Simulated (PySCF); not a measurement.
**Run report: Be, density-of-states run (part 1 of 2)**

- system: Be (Im-3m, 1 atom in the cell)
- method: Kohn-Sham DFT of a periodic cell in Gaussian orbitals, B97-D with D3(BJ), gth-tzvp/gth-pbe, no spin polarisation (PySCF 2.14.0)

The structure derives from a Materials Project entry.

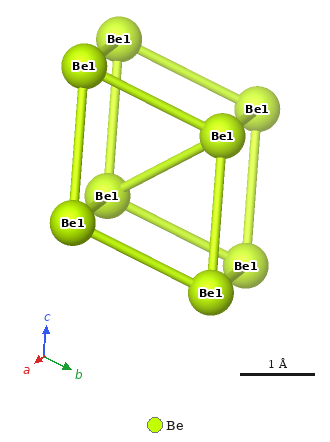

Fig. 1: The structure (ball-and-stick view of the cell of the calculation, seen slightly off an axis; atoms are numbered from 1 in the order of the input).

Input:
```python
import json
import numpy as np
from pyscf.pbc import gto, scf, dft, df
from pyscf.pbc.tools import pyscf_ase
import spglib
from ase import Atoms
from ase.io import read

conv = read('Be.cif')
a, x, z = spglib.find_primitive((conv.cell[:], conv.get_scaled_positions(), conv.numbers), symprec=1e-4)
atoms = Atoms(z, cell=a, scaled_positions=x, pbc=True)
cell = pyscf_ase.cell_from_ase(atoms)
cell.basis = 'gth-tzvp'
cell.pseudo = 'gth-pbe'
cell.ke_cutoff = 200  # hartree
cell.exp_to_discard = 0.05
cell.precision = 1e-08
cell.max_memory = 4900  # MB
cell.verbose = 4
cell.build()

res = {}
from pyscf.dispersion import dftd3
d = dftd3.DFTD3Dispersion(cell, xc='b97d', version='d3bj', atm=False).get_dispersion(grad=True)
print('dispersion energy = %.10f' % d['energy'])
res['e_disp'] = float(d['energy'])

kpts = cell.make_kpts([4, 4, 4], with_gamma_point=False)
mf = dft.KRKS(cell, kpts, xc='GGA_XC_B97_D')
mf = mf.density_fit()
mf.with_df._cderi_to_save = 'cderi.h5'
mf.with_df.build(j_only=False)
mf = mf.smearing(sigma=0.00183747, method='gaussian')  # hartree
mf.conv_tol = 1e-07
mf.max_cycle = 60
mf.init_guess = 'atom'

mf.kernel()
res.update(converged=bool(mf.converged), e_tot=mf.e_tot, nelec=cell.nelectron, nao=cell.nao, mesh=list(map(int, cell.mesh)), a=cell.lattice_vectors().tolist(), coords=cell.atom_coords().tolist(),
           mo_energy=[np.real(x).tolist() for x in mf.mo_energy], mo_occ=[np.real(x).tolist() for x in mf.mo_occ])
res.update(e_free=mf.e_free, e_zero=mf.e_zero)
res.update(kpts=cell.get_scaled_kpts(kpts).tolist())
res['parts'] = {k: float(np.real(v)) for k, v in mf.scf_summary.items() if np.isscalar(v)}
json.dump(res, open('results.json', 'w'))
if not mf.converged:
    raise SystemExit('SCF not converged')

print('levels (eV)')
for i, kp in enumerate(res['kpts'][:40]):
    print('k %7.4f %7.4f %7.4f  ' % tuple(kp), ' '.join('%.3f' % (x * 27.211386) for x in res['mo_energy'][i][:7]))

# Mulliken populations
dm, s = np.asarray(mf.make_rdm1()), np.asarray(mf.get_ovlp())
sites = cell.aoslice_by_atom()[:, 2:]
tot = np.einsum('kij,kji->i', dm, s).real / len(kpts)
res['mulliken'] = [cell.atom_charge(i) - tot[a0:a1].sum() for i, (a0, a1) in enumerate(sites)]
print('Mulliken charges', np.round(res['mulliken'], 5))

# density of states, Gaussians of 0.15 eV
e = np.asarray(mf.mo_energy).real.reshape(1, -1) * 27.211386
ef = mf.get_fermi()
ef = np.max(ef) * 27.211386
x = np.arange(-15, 10.01, 0.1) + round(ef, 1)
dos = np.exp(-((x[:, None, None] - e) / 0.15) ** 2 / 2).sum(-1).T / (0.15 * np.sqrt(2 * np.pi) * len(kpts)) * 2
res.update(dos_e=x.tolist(), dos=dos.tolist())
for a, b in zip(x[::5], dos.T[::5]):
    print('%8.2f' % a, ' '.join('%9.4f' % y for y in b))
res['done'] = True
json.dump(res, open('results.json', 'w'))
```

File Be.cif:
```
data_Be
_cell_length_a 2.50624190
_cell_length_b 2.50624190
_cell_length_c 2.50624190
_cell_angle_alpha 90.00000000
_cell_angle_beta 90.00000000
_cell_angle_gamma 90.00000000
_space_group_name_H-M_alt 'Im-3m'
_space_group_name_Hall '-I 4 2 3'
_space_group_IT_number 229
loop_
_space_group_symop_operation_xyz
'x,y,z'
'-x,-y,-z'
'-y,x,z'
'y,-x,-z'
'-x,-y,z'
'x,y,-z'
'y,-x,z'
'-y,x,-z'
'x,-y,-z'
'-x,y,z'
'-y,-x,-z'
'y,x,z'
'-x,y,-z'
'x,-y,z'
'y,x,-z'
'-y,-x,z'
'z,x,y'
'-z,-x,-y'
'z,-y,x'
'-z,y,-x'
'z,-x,-y'
'-z,x,y'
'z,y,-x'
'-z,-y,x'
'-z,x,-y'
'z,-x,y'
'-z,-y,-x'
'z,y,x'
'-z,-x,y'
'z,x,-y'
'-z,y,x'
'z,-y,-x'
'y,z,x'
'-y,-z,-x'
'x,z,-y'
'-x,-z,y'
'-y,z,-x'
'y,-z,x'
'-x,z,y'
'x,-z,-y'
'-y,-z,x'
'y,z,-x'
'-x,-z,-y'
'x,z,y'
'y,-z,-x'
'-y,z,x'
'x,-z,y'
'-x,z,-y'
'x+1/2,y+1/2,z+1/2'
'-x+1/2,-y+1/2,-z+1/2'
'-y+1/2,x+1/2,z+1/2'
'y+1/2,-x+1/2,-z+1/2'
'-x+1/2,-y+1/2,z+1/2'
'x+1/2,y+1/2,-z+1/2'
'y+1/2,-x+1/2,z+1/2'
'-y+1/2,x+1/2,-z+1/2'
'x+1/2,-y+1/2,-z+1/2'
'-x+1/2,y+1/2,z+1/2'
'-y+1/2,-x+1/2,-z+1/2'
'y+1/2,x+1/2,z+1/2'
'-x+1/2,y+1/2,-z+1/2'
'x+1/2,-y+1/2,z+1/2'
'y+1/2,x+1/2,-z+1/2'
'-y+1/2,-x+1/2,z+1/2'
'z+1/2,x+1/2,y+1/2'
'-z+1/2,-x+1/2,-y+1/2'
'z+1/2,-y+1/2,x+1/2'
'-z+1/2,y+1/2,-x+1/2'
'z+1/2,-x+1/2,-y+1/2'
'-z+1/2,x+1/2,y+1/2'
'z+1/2,y+1/2,-x+1/2'
'-z+1/2,-y+1/2,x+1/2'
'-z+1/2,x+1/2,-y+1/2'
'z+1/2,-x+1/2,y+1/2'
'-z+1/2,-y+1/2,-x+1/2'
'z+1/2,y+1/2,x+1/2'
'-z+1/2,-x+1/2,y+1/2'
'z+1/2,x+1/2,-y+1/2'
'-z+1/2,y+1/2,x+1/2'
'z+1/2,-y+1/2,-x+1/2'
'y+1/2,z+1/2,x+1/2'
'-y+1/2,-z+1/2,-x+1/2'
'x+1/2,z+1/2,-y+1/2'
'-x+1/2,-z+1/2,y+1/2'
'-y+1/2,z+1/2,-x+1/2'
'y+1/2,-z+1/2,x+1/2'
'-x+1/2,z+1/2,y+1/2'
'x+1/2,-z+1/2,-y+1/2'
'-y+1/2,-z+1/2,x+1/2'
'y+1/2,z+1/2,-x+1/2'
'-x+1/2,-z+1/2,-y+1/2'
'x+1/2,z+1/2,y+1/2'
'y+1/2,-z+1/2,-x+1/2'
'-y+1/2,z+1/2,x+1/2'
'x+1/2,-z+1/2,y+1/2'
'-x+1/2,z+1/2,-y+1/2'
loop_
_atom_site_label
_atom_site_type_symbol
_atom_site_symmetry_multiplicity
_atom_site_Wyckoff_symbol
_atom_site_fract_x
_atom_site_fract_y
_atom_site_fract_z
_atom_site_occupancy
Be1 Be 2 a 0.0000000000 0.0000000000 0.0000000000 1
```

Command:
```bash
OMP_NUM_THREADS=2 python -u run.py > log
```

Output:
```
Discarded 0 diffused primitive functions, 0 contracted functions

PySCF version 2.14.0

[INPUT] verbose = 4
[INPUT] num. atoms = 1
[INPUT] num. electrons = 4
[INPUT] charge = 0
[INPUT] spin (= nelec alpha-beta = 2S) = 0
[INPUT] symmetry False subgroup None
[INPUT] Mole.unit = angstrom
[INPUT] Symbol           X                Y                Z      unit          X                Y                Z       unit  Magmom
[INPUT]  1 Be     0.000000000000   0.000000000000   0.000000000000 AA    0.000000000000   0.000000000000   0.000000000000 Bohr   0.0

nuclear repulsion = -6.14720999340967
number of shells = 3
number of NR pGTOs = 20
number of NR cGTOs = 18
basis = gth-tzvp
ecp = {}
lattice vectors  a1 [-2.368055396, 2.368055396, 2.368055396]
                 a2 [2.368055396, -2.368055396, 2.368055396]
                 a3 [2.368055396, 2.368055396, -2.368055396]
dimension = 3
low_dim_ft_type = None
Cell volume = 53.1172
exp_to_discard = 0.05
rcut = 31.088200223693 (nimgs = [10 10 10])
precision = 1e-08
pseudo = gth-pbe
ke_cutoff = 200
    = [29 29 29] mesh (24389 PWs)
dispersion energy = -0.0267095056

******** <class 'pyscf.pbc.df.df.GDF'> ********
auxbasis = None
exp_to_discard = 0.05
len(kpts) = 64
ETB for Be: l = 0, exps = 0.1160865648 * 2^n , n = 0..8
ETB for Be: l = 1, exps = 0.1160865648 * 2^n , n = 0..6
ETB for Be: l = 2, exps = 0.1160865648 * 2^n , n = 0..4

WARN: Even tempered Gaussians are generated as DF auxbasis for  Be

Drop 0 primitive fitting functions
make aux basis, num shells = 21, num cGTOs = 55
auxcell.rcut 18.01042431062488

******** <class 'pyscf.pbc.df.rsdf_builder._RSGDFBuilder'> ********
mesh = [5 5 5] (125 PWs)
ke_cutoff = 4.693369667412441
omega = 0.27817061082915
exclude_d_aux = True
exclude_dd_block = True
j2c_eig_always = False
has_long_range = True

******** <class 'pyscf.pbc.scf.smearing.SmearingKRKS'> ********
method = SmearingKRKS
initial guess = atom
damping factor = 0
level_shift factor = 0
DIIS = <class 'pyscf.scf.diis.CDIIS'>
diis_start_cycle = 1
diis_space = 8
diis_damp = 0
SCF conv_tol = 1e-07
SCF conv_tol_grad = None
SCF max_cycles = 60
direct_scf = True
direct_scf_tol = 1e-13

******** PBC SCF flags ********
N kpts = 64
Exchange divergence treatment (exxdiv) = ewald
    madelung (= occupied orbital energy shift) = 0.19210031229405145
    Total energy shift due to Ewald probe charge = -1/2 * Nelec*madelung = -0.384200624588
Smearing method = gaussian
DF object = <pyscf.pbc.df.df.GDF object>
XC functionals = GGA_XC_B97_D
small_rho_cutoff = 0
radial grids:
    Treutler-Ahlrichs [JCP 102, 346 (1995); DOI:10.1063/1.469408] (M4) radial grids

becke partition: Becke, JCP 88, 2547 (1988); DOI:10.1063/1.454033
pruning grids: <function nwchem_prune>
grids dens level: 3
symmetrized grids: False
atomic radii adjust function: <function treutler_atomic_radii_adjust>
Set gradient conv threshold to 0.000316228
Spherically averaged atomic HF for {'Be'}

******** <class 'pyscf.scf.atom_hf_pp.AtomSCFPP'> ********
method = AtomSCFPP
initial guess = minao
damping factor = 0
level_shift factor = 0
DIIS = <class 'pyscf.scf.diis.CDIIS'>
diis_start_cycle = 1
diis_space = 8
diis_damp = 0
SCF conv_tol = 1e-09
SCF conv_tol_grad = None
SCF max_cycles = 50
direct_scf = True
direct_scf_tol = 1e-13
atom = Be
Set gradient conv threshold to 3.16228e-05
Initial guess from minao.
tot grids = 13728
init E= -14.4585402200736
cycle= 1 E= -14.4921947608608  delta_E= -0.0337  |g|=    0  |ddm|= 2.13
cycle= 2 E= -14.492348220168  delta_E= -0.000153  |g|=    0  |ddm|= 0.16
cycle= 3 E= -14.4923569357895  delta_E= -8.72e-06  |g|=    0  |ddm|= 0.0321
cycle= 4 E= -14.4923572138445  delta_E= -2.78e-07  |g|=    0  |ddm|= 0.00639
cycle= 5 E= -14.4923572138459  delta_E= -1.33e-12  |g|=    0  |ddm|= 1.13e-05
Extra cycle  E= -14.4923572138459  delta_E= 8.88e-15  |g|=    0  |ddm|= 1.67e-08
Atomic HF for atom  Be  converged. SCF energy = -14.4923572138459

******** <class 'pyscf.pbc.df.rsdf_builder._RSNucBuilder'> ********
mesh = [7 7 7] (343 PWs)
ke_cutoff = 10.560081751677995
omega = 0.4117867754971213
exclude_d_aux = False
exclude_dd_block = True
j2c_eig_always = False
has_long_range = True
tot grids = 11978
cell vol = 53.1172478  sum(weights) = 53.1303409
nelec by numeric integration = 3.9984728420456617
init E= -15.0884109388805
kpt 0: 4 small eigenvectors of overlap matrix removed
kpt 1: 2 small eigenvectors of overlap matrix removed
kpt 2: 4 small eigenvectors of overlap matrix removed
kpt 3: 3 small eigenvectors of overlap matrix removed
kpt 4: 2 small eigenvectors of overlap matrix removed
kpt 5: 2 small eigenvectors of overlap matrix removed
kpt 6: 3 small eigenvectors of overlap matrix removed
kpt 7: 3 small eigenvectors of overlap matrix removed
kpt 8: 4 small eigenvectors of overlap matrix removed
kpt 9: 3 small eigenvectors of overlap matrix removed
kpt 10: 3 small eigenvectors of overlap matrix removed
kpt 11: 3 small eigenvectors of overlap matrix removed
kpt 12: 3 small eigenvectors of overlap matrix removed
kpt 13: 3 small eigenvectors of overlap matrix removed
kpt 14: 3 small eigenvectors of overlap matrix removed
kpt 15: 3 small eigenvectors of overlap matrix removed
kpt 16: 2 small eigenvectors of overlap matrix removed
kpt 17: 2 small eigenvectors of overlap matrix removed
kpt 18: 3 small eigenvectors of overlap matrix removed
kpt 19: 3 small eigenvectors of overlap matrix removed
kpt 20: 2 small eigenvectors of overlap matrix removed
kpt 21: 3 small eigenvectors of overlap matrix removed
kpt 22: 3 small eigenvectors of overlap matrix removed
kpt 23: 3 small eigenvectors of overlap matrix removed
kpt 24: 3 small eigenvectors of overlap matrix removed
kpt 25: 3 small eigenvectors of overlap matrix removed
kpt 26: 3 small eigenvectors of overlap matrix removed
kpt 27: 3 small eigenvectors of overlap matrix removed
kpt 28: 3 small eigenvectors of overlap matrix removed
kpt 29: 3 small eigenvectors of overlap matrix removed
kpt 30: 3 small eigenvectors of overlap matrix removed
kpt 31: 4 small eigenvectors of overlap matrix removed
```

Run time: the PySCF run behind this took 4.1 min on 2 threads of Arm Neoverse V2. The host was shared with other jobs, which can slow a run.
